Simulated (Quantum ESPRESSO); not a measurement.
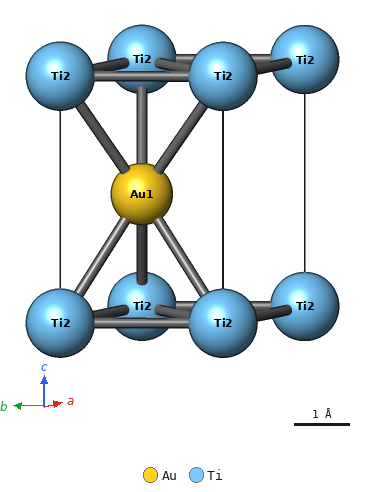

*The starting structure (ball-and-stick view of the cell of the calculation, seen at an oblique angle; atoms are numbered from 1 in the order of the input). An atom can appear more than once, as a periodic image.*

Near neighbours in the periodic cell (some may lie outside the picture): Au has 6 Au at 2.96 to 2.98 Å and 6 Ti at 2.85 to 2.86 Å; Ti has 6 Au at 2.85 to 2.86 Å and 6 Ti at 2.96 to 2.98 Å.

# Run report: TiAu, geometry relaxation (part 1 of 2)

The run: geometry relaxation of TiAu (Amm2, 2 atoms in the cell). Method and program: Kohn-Sham DFT of a periodic cell, PBEsol, GBRV 1.5 PBEsol, no spin polarisation (Quantum ESPRESSO 7.5).

The structure derives from a Materials Project entry.

The input
```
&CONTROL
  calculation = 'relax'
  prefix = 'pwscf'
  outdir = './tmp'
  pseudo_dir = './pseudo'
  tprnfor = .true.
  tstress = .true.
  disk_io = 'low'
  nstep = 40
  forc_conv_thr = 0.0004
  etot_conv_thr = 1d-05
/
&SYSTEM
  ibrav = 0
  nat = 2
  ntyp = 2
  ecutwfc = 45
  ecutrho = 360
  nbnd = 18
  occupations = 'smearing'
  smearing = 'fd'
  degauss = 0.00367493
/
&ELECTRONS
  conv_thr = 4d-10
  electron_maxstep = 120
  mixing_beta = 0.5
/
&IONS
  ion_dynamics = 'bfgs'
/
ATOMIC_SPECIES
Au   196.9666 au_pbesol_v1.uspp.F.UPF
Ti    47.8670 ti_pbesol_v1.4.uspp.F.UPF
CELL_PARAMETERS angstrom
   2.9566111681    0.0000000000    0.0000000000
  -1.4783055841    2.5863640209    0.0000000000
   0.0000000000    0.0000000000    4.5540180000
ATOMIC_POSITIONS angstrom
Au    -0.0000000002    1.7242426807    2.2770090000
Ti     0.0000000000    0.0000000000    0.0000000000
K_POINTS automatic
10 10 6 0 0 0
```

Launch command:
```bash
OMP_NUM_THREADS=1 mpirun -n 2 pw.x -nk 2 -in pw.in > pw.out
```

Output
```
This program is part of the open-source Quantum ESPRESSO suite
     for quantum simulation of materials; please cite
         "P. Giannozzi et al., J. Phys.:Condens. Matter 21 395502 (2009);
         "P. Giannozzi et al., J. Phys.:Condens. Matter 29 465901 (2017);
         "P. Giannozzi et al., J. Chem. Phys. 152 154105 (2020);
          URL
     in publications or presentations arising from this work. More details at

     Message from routine setup:
     using ibrav=0 with symmetry is DISCOURAGED, use correct ibrav instead

     K-points division:     npool     =       2
     Subspace diagonalization in iterative solution of the eigenvalue problem:
     a serial algorithm will be used

     G-vector sticks info
     --------------------
     sticks:   dense  smooth     PW     G-vecs:    dense   smooth      PW
     Sum         773     383    121                27035     9551    1725

     Using Slab Decomposition

     bravais-lattice index     =            0
     lattice parameter (alat)  =       5.5872  a.u.
     unit-cell volume          =     235.0040 (a.u.)^3
     number of atoms/cell      =            2
     number of atomic types    =            2
     number of electrons       =        23.00
     number of Kohn-Sham states=           18
     kinetic-energy cutoff     =      45.0000  Ry
     charge density cutoff     =     360.0000  Ry
     scf convergence threshold =      4.0E-10
     mixing beta               =       0.5000
     number of iterations used =            8  plain     mixing
     energy convergence thresh.=      1.0E-05
     force convergence thresh. =      4.0E-04
     Exchange-correlation= SLA  PW   PSX  PSC
                           (   1   4  10   8   0   0   0)
     nstep                     =           40

     celldm(1)=   5.587185  celldm(2)=   0.000000  celldm(3)=   0.000000
     celldm(4)=   0.000000  celldm(5)=   0.000000  celldm(6)=   0.000000

     crystal axes: (cart. coord. in units of alat)
               a(1) = (   1.000000   0.000000   0.000000 )
               a(2) = (  -0.500000   0.874773   0.000000 )
               a(3) = (   0.000000   0.000000   1.540283 )

     reciprocal axes: (cart. coord. in units 2 pi/alat)
               b(1) = (  1.000000  0.571577 -0.000000 )
               b(2) = (  0.000000  1.143154  0.000000 )
               b(3) = (  0.000000 -0.000000  0.649231 )

     PseudoPot. # 1 for Au read from file:
     au_pbesol_v1.uspp.F.UPF
     Pseudo is Ultrasoft + core correction, Zval = 11.0
     Generated by new atomic code, or converted to UPF format
     Using radial grid of  985 points,  7 beta functions with:
                l(1) =   0
                l(2) =   0
                l(3) =   1
                l(4) =   1
                l(5) =   2
                l(6) =   2
                l(7) =   3
     Q(r) pseudized with  6 coefficients,  rinner =    1.900   1.900   1.900
                                                       1.900   1.900   1.900
                                                       1.900

     PseudoPot. # 2 for Ti read from file:
     ti_pbesol_v1.4.uspp.F.UPF
     Pseudo is Ultrasoft + core correction, Zval = 12.0
     Generated by new atomic code, or converted to UPF format
     Using radial grid of  851 points,  6 beta functions with:
                l(1) =   0
                l(2) =   0
                l(3) =   1
                l(4) =   1
                l(5) =   2
                l(6) =   2
     Q(r) pseudized with  6 coefficients,  rinner =    1.000   1.000   1.000
                                                       1.000   1.000

     atomic species   valence    mass     pseudopotential
     Au               11.00   196.96660     Au( 1.00)
     Ti               12.00    47.86700     Ti( 1.00)

      4 Sym. Ops. (no inversion) found

   Cartesian axes

     site n.     atom                  positions (alat units)
         1        Au     tau(   1) = (  -0.0000000   0.5831821   0.7701415  )
         2        Ti     tau(   2) = (   0.0000000   0.0000000   0.0000000  )

     number of k points=   124  Fermi-Dirac smearing, width (Ry)=  0.0037

     Number of k-points >= 100: set verbosity='high' to print them.

     Dense  grid:    27035 G-vectors     FFT dimensions: (  36,  36,  54)

     Smooth grid:     9551 G-vectors     FFT dimensions: (  24,  25,  40)

     Check: negative core charge=   -0.000007

     Initial potential from superposition of free atoms

     starting charge      21.9998, renormalised to      23.0000

     negative rho (up, down):  7.225E-04 0.000E+00
     Starting wfcs are   19 randomized atomic wfcs

     Self-consistent Calculation

     iteration #  1     ecut=    45.00 Ry     beta= 0.50
     Davidson diagonalization with overlap
     ethr =  1.00E-02,  avg # of iterations =  4.6

     negative rho (up, down):  1.360E-04 0.000E+00

     total energy              =    -223.22818764 Ry
     estimated scf accuracy    <      16.63973355 Ry

     iteration #  2     ecut=    45.00 Ry     beta= 0.50
     Davidson diagonalization with overlap
     ethr =  1.00E-02,  avg # of iterations =  7.7

     negative rho (up, down):  3.024E-04 0.000E+00

     total energy              =    -232.90060177 Ry
     estimated scf accuracy    <      30.05931611 Ry

     iteration #  3     ecut=    45.00 Ry     beta= 0.50
     Davidson diagonalization with overlap
     ethr =  1.00E-02,  avg # of iterations =  4.0

     negative rho (up, down):  3.625E-04 0.000E+00

     total energy              =    -234.72819439 Ry
     estimated scf accuracy    <       5.77759654 Ry

     iteration #  4     ecut=    45.00 Ry     beta= 0.50
     Davidson diagonalization with overlap
     ethr =  1.00E-02,  avg # of iterations =  2.2

     negative rho (up, down):  4.934E-04 0.000E+00

     total energy              =    -234.00132401 Ry
     estimated scf accuracy    <       3.79460992 Ry

     iteration #  5     ecut=    45.00 Ry     beta= 0.50
     Davidson diagonalization with overlap
     ethr =  1.00E-02,  avg # of iterations =  2.9

     negative rho (up, down):  6.029E-04 0.000E+00

     total energy              =    -233.71103295 Ry
     estimated scf accuracy    <       1.19451705 Ry

     iteration #  6     ecut=    45.00 Ry     beta= 0.50
     Davidson diagonalization with overlap
     ethr =  5.19E-03,  avg # of iterations =  2.7

     negative rho (up, down):  5.352E-04 0.000E+00

     total energy              =    -233.90091163 Ry
     estimated scf accuracy    <       0.04902717 Ry

     iteration #  7     ecut=    45.00 Ry     beta= 0.50
     Davidson diagonalization with overlap
     ethr =  2.13E-04,  avg # of iterations =  4.0

     negative rho (up, down):  5.374E-04 0.000E+00

     total energy              =    -233.93159509 Ry
     estimated scf accuracy    <       0.06906034 Ry

     iteration #  8     ecut=    45.00 Ry     beta= 0.50
     Davidson diagonalization with overlap
     ethr =  2.13E-04,  avg # of iterations =  1.1

     negative rho (up, down):  5.045E-04 0.000E+00

     total energy              =    -233.91329977 Ry
     estimated scf accuracy    <       0.07575041 Ry

     iteration #  9     ecut=    45.00 Ry     beta= 0.50
     Davidson diagonalization with overlap
     ethr =  2.13E-04,  avg # of iterations =  1.2

     negative rho (up, down):  5.280E-04 0.000E+00

     total energy              =    -233.91926477 Ry
     estimated scf accuracy    <       0.00450639 Ry

     iteration # 10     ecut=    45.00 Ry     beta= 0.50
     Davidson diagonalization with overlap
     ethr =  1.96E-05,  avg # of iterations =  3.0

     negative rho (up, down):  5.282E-04 0.000E+00

     total energy              =    -233.91937557 Ry
     estimated scf accuracy    <       0.00127714 Ry

     iteration # 11     ecut=    45.00 Ry     beta= 0.50
     Davidson diagonalization with overlap
     ethr =  5.55E-06,  avg # of iterations =  2.8

     negative rho (up, down):  5.260E-04 0.000E+00

     total energy              =    -233.91964157 Ry
     estimated scf accuracy    <       0.00027663 Ry

     iteration # 12     ecut=    45.00 Ry     beta= 0.50
     Davidson diagonalization with overlap
     ethr =  1.20E-06,  avg # of iterations =  1.9

     negative rho (up, down):  5.262E-04 0.000E+00

     total energy              =    -233.91969455 Ry
     estimated scf accuracy    <       0.00001511 Ry

     iteration # 13     ecut=    45.00 Ry     beta= 0.50
     Davidson diagonalization with overlap
     ethr =  6.57E-08,  avg # of iterations =  3.3

     negative rho (up, down):  5.266E-04 0.000E+00

     total energy              =    -233.91969522 Ry
     estimated scf accuracy    <       0.00000790 Ry

     iteration # 14     ecut=    45.00 Ry     beta= 0.50
     Davidson diagonalization with overlap
     ethr =  3.43E-08,  avg # of iterations =  1.3

     negative rho (up, down):  5.270E-04 0.000E+00

     total energy              =    -233.91969546 Ry
     estimated scf accuracy    <       0.00000125 Ry

     iteration # 15     ecut=    45.00 Ry     beta= 0.50
     Davidson diagonalization with overlap
     ethr =  5.43E-09,  avg # of iterations =  2.3

     negative rho (up, down):  5.272E-04 0.000E+00

     total energy              =    -233.91969555 Ry
     estimated scf accuracy    <       0.00000020 Ry

     iteration # 16     ecut=    45.00 Ry     beta= 0.50
     Davidson diagonalization with overlap
     ethr =  8.67E-10,  avg # of iterations =  2.7

     negative rho (up, down):  5.274E-04 0.000E+00

     total energy              =    -233.91969555 Ry
     estimated scf accuracy    <       0.00000005 Ry

     iteration # 17     ecut=    45.00 Ry     beta= 0.50
     Davidson diagonalization with overlap
     ethr =  2.30E-10,  avg # of iterations =  2.2

     negative rho (up, down):  5.274E-04 0.000E+00

     End of self-consistent calculation

     Number of k-points >= 100: set verbosity='high' to print the bands.

     the Fermi energy is    14.3348 ev

!    total energy              =    -233.91969556 Ry
     estimated scf accuracy    <          8.9E-11 Ry
     smearing contrib. (-TS)   =      -0.00199027 Ry
     internal energy E=F+TS    =    -233.91770529 Ry

     The total energy is F=E-TS. E is the sum of the following terms:
     one-electron contribution =     -31.07625873 Ry
     hartree contribution      =      32.93326460 Ry
     xc contribution           =     -79.76920281 Ry
     ewald contribution        =    -156.00550834 Ry

     convergence has been achieved in  17 iterations

     negative rho (up, down):  5.274E-04 0.000E+00

     Forces acting on atoms (cartesian axes, Ry/au):

     atom    1 type  1   force =     0.00000000   -0.00110106    0.00000000
     atom    2 type  2   force =     0.00000000    0.00110106    0.00000000

     Total force =     0.001557     Total SCF correction =     0.000007

     Computing stress (Cartesian axis) and pressure

     negative rho (up, down):  5.274E-04 0.000E+00
          total   stress  (Ry/bohr**3)                   (kbar)     P=      -64.86
  -0.00042386  -0.00000000   0.00000000          -62.35       -0.00        0.00
  -0.00000000  -0.00044936   0.00000000           -0.00      -66.10        0.00
   0.00000000   0.00000000  -0.00044956            0.00        0.00      -66.13

     BFGS Geometry Optimization
     Energy error            =      2.4E-06 Ry
     Gradient error          =      1.1E-03 Ry/Bohr

     number of scf cycles    =   1
     number of bfgs steps    =   0

     energy             new  =    -233.9196955600 Ry

     new trust radius        =       0.0011010587 bohr
     new conv_thr            =       0.0000000004 Ry

ATOMIC_POSITIONS (angstrom)
Au              -0.0000000002        1.7236600255        2.2770090000
Ti               0.0000000000        0.0005826552        0.0000000000

     NEW-OLD atomic charge density approx. for the potential

     Check: negative core charge=   -0.000007

     negative rho (up, down):  5.273E-04 0.000E+00

     Self-consistent Calculation

     iteration #  1     ecut=    45.00 Ry     beta= 0.50
     Davidson diagonalization with overlap
     ethr =  1.00E-06,  avg # of iterations =  2.0

     Threshold (ethr) on eigenvalues was too large:
     Diagonalizing with lowered threshold

     Davidson diagonalization with overlap
     ethr =  7.83E-10,  avg # of iterations =  5.7

     negative rho (up, down):  5.273E-04 0.000E+00

     total energy              =    -233.91969787 Ry
     estimated scf accuracy    <       0.00000008 Ry

     iteration #  2     ecut=    45.00 Ry     beta= 0.50
     Davidson diagonalization with overlap
     ethr =  3.49E-10,  avg # of iterations =  2.0

     negative rho (up, down):  5.273E-04 0.000E+00

     total energy              =    -233.91969788 Ry
     estimated scf accuracy    <       0.00000001 Ry

     iteration #  3     ecut=    45.00 Ry     beta= 0.50
     Davidson diagonalization with overlap
     ethr =  4.35E-11,  avg # of iterations =  2.9

     negative rho (up, down):  5.273E-04 0.000E+00

     total energy              =    -233.91969788 Ry
     estimated scf accuracy    <          6.1E-09 Ry

     iteration #  4     ecut=    45.00 Ry     beta= 0.50
     Davidson diagonalization with overlap
     ethr =  2.65E-11,  avg # of iterations =  1.4

     negative rho (up, down):  5.273E-04 0.000E+00

     total energy              =    -233.91969788 Ry
     estimated scf accuracy    <          1.8E-09 Ry

     iteration #  5     ecut=    45.00 Ry     beta= 0.50
     Davidson diagonalization with overlap
     ethr =  7.97E-12,  avg # of iterations =  1.7

     negative rho (up, down):  5.273E-04 0.000E+00

     End of self-consistent calculation

     Number of k-points >= 100: set verbosity='high' to print the bands.

     the Fermi energy is    14.3348 ev

!    total energy              =    -233.91969788 Ry
     estimated scf accuracy    <          4.5E-11 Ry
     smearing contrib. (-TS)   =      -0.00199039 Ry
     internal energy E=F+TS    =    -233.91770748 Ry

     The total energy is F=E-TS. E is the sum of the following terms:
     one-electron contribution =     -31.07612055 Ry
     hartree contribution      =      32.93322090 Ry
     xc contribution           =     -79.76921357 Ry
     ewald contribution        =    -156.00559427 Ry

     convergence has been achieved in   5 iterations

     negative rho (up, down):  5.273E-04 0.000E+00

     Forces acting on atoms (cartesian axes, Ry/au):

     atom    1 type  1   force =     0.00000000   -0.00100586    0.00000000
     atom    2 type  2   force =     0.00000000    0.00100586    0.00000000

     Total force =     0.001423     Total SCF correction =     0.000021

     Computing stress (Cartesian axis) and pressure

     negative rho (up, down):  5.273E-04 0.000E+00
          total   stress  (Ry/bohr**3)                   (kbar)     P=      -64.82
  -0.00042462  -0.00000000   0.00000000          -62.46       -0.00        0.00
  -0.00000000  -0.00044804   0.00000000           -0.00      -65.91        0.00
   0.00000000   0.00000000  -0.00044920            0.00        0.00      -66.08

     Energy error            =      2.3E-06 Ry
     Gradient error          =      1.0E-03 Ry/Bohr

     number of scf cycles    =   2
     number of bfgs steps    =   1

     energy             old  =    -233.9196955600 Ry
     energy             new  =    -233.9196978783 Ry

     CASE: energy            _new < energy            _old

     WARNING: bfgs curvature condition failed, Theta= 0.876
     new trust radius        =       0.0012111646 bohr
     new conv_thr            =            4.0E-12 Ry

ATOMIC_POSITIONS (angstrom)
Au              -0.0000000002        1.7230191048        2.2770090000
Ti               0.0000000000        0.0012235759        0.0000000000

     NEW-OLD atomic charge density approx. for the potential

     Check: negative core charge=   -0.000007

     negative rho (up, down):  5.272E-04 0.000E+00

     Self-consistent Calculation

     iteration #  1     ecut=    45.00 Ry     beta= 0.50
     Davidson diagonalization with overlap
     ethr =  1.00E-06,  avg # of iterations =  2.0

     Threshold (ethr) on eigenvalues was too large:
     Diagonalizing with lowered threshold

     Davidson diagonalization with overlap
     ethr =  8.12E-10,  avg # of iterations =  5.8

     negative rho (up, down):  5.272E-04 0.000E+00

     total energy              =    -233.91970017 Ry
     estimated scf accuracy    <       0.00000010 Ry

     iteration #  2     ecut=    45.00 Ry     beta= 0.50
     Davidson diagonalization with overlap
     ethr =  4.16E-10,  avg # of iterations =  2.0

     negative rho (up, down):  5.272E-04 0.000E+00

     total energy              =    -233.91970017 Ry
     estimated scf accuracy    <       0.00000001 Ry

     iteration #  3     ecut=    45.00 Ry     beta= 0.50
     Davidson diagonalization with overlap
     ethr =  5.13E-11,  avg # of iterations =  3.0

     negative rho (up, down):  5.272E-04 0.000E+00

     total energy              =    -233.91970017 Ry
     estimated scf accuracy    <          4.8E-09 Ry

     iteration #  4     ecut=    45.00 Ry     beta= 0.50
     Davidson diagonalization with overlap
     ethr =  2.08E-11,  avg # of iterations =  1.9

     negative rho (up, down):  5.272E-04 0.000E+00

     total energy              =    -233.91970017 Ry
     estimated scf accuracy    <          2.8E-09 Ry

     iteration #  5     ecut=    45.00 Ry     beta= 0.50
     Davidson diagonalization with overlap
     ethr =  1.22E-11,  avg # of iterations =  1.6

     negative rho (up, down):  5.272E-04 0.000E+00

     total energy              =    -233.91970017 Ry
     estimated scf accuracy    <          5.4E-11 Ry

     iteration #  6     ecut=    45.00 Ry     beta= 0.50
     Davidson diagonalization with overlap
     ethr =  2.37E-13,  avg # of iterations =  3.3

     negative rho (up, down):  5.272E-04 0.000E+00

     total energy              =    -233.91970017 Ry
     estimated scf accuracy    <          4.8E-12 Ry

     iteration #  7     ecut=    45.00 Ry     beta= 0.50
     Davidson diagonalization with overlap
     ethr =  1.00E-13,  avg # of iterations =  2.0

     negative rho (up, down):  5.272E-04 0.000E+00

     End of self-consistent calculation

     Number of k-points >= 100: set verbosity='high' to print the bands.

     the Fermi energy is    14.3348 ev

!    total energy              =    -233.91970017 Ry
     estimated scf accuracy    <          5.2E-13 Ry
     smearing contrib. (-TS)   =      -0.00199055 Ry
     internal energy E=F+TS    =    -233.91770963 Ry

     The total energy is F=E-TS. E is the sum of the following terms:
     one-electron contribution =     -31.07595625 Ry
     hartree contribution      =      32.93314181 Ry
     xc contribution           =     -79.76921126 Ry
     ewald contribution        =    -156.00568393 Ry
```

The PBEsol relaxation behind this (2 atoms in its input) needed 1.9 min of wall time on 2 MPI ranks of Arm Neoverse V2. The host was shared with other jobs.
